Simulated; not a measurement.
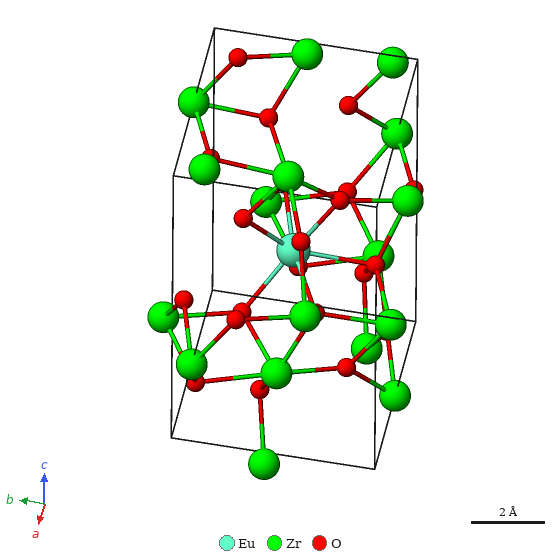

Ball-and-stick drawing of the structure, looking from a general direction. The supercell is drawn as a box. The host is ZrO2, in a cell of 24 sites, and the cell carries a charge of -1.

Spot the defect.

Answer. Europium on a zirconium site (a substitutional impurity). It is bonded to seven O at about 2.2 to 2.4 Å. Some metal-metal contacts may not be counted.

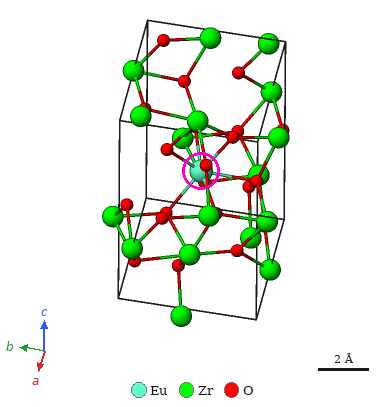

The same cell with a ring at the defect's site.

The atoms were relaxed in the host's cell with DFT PBE+U, scalar-relativistic, plane waves, PAW.

The PBE+U relaxation behind this (24 atoms in its input) took 70 s of wall time on 8 threads of Arm Neoverse V2, with a peak memory of 1.6 GiB. The machine was shared with other jobs. The program was a development build.
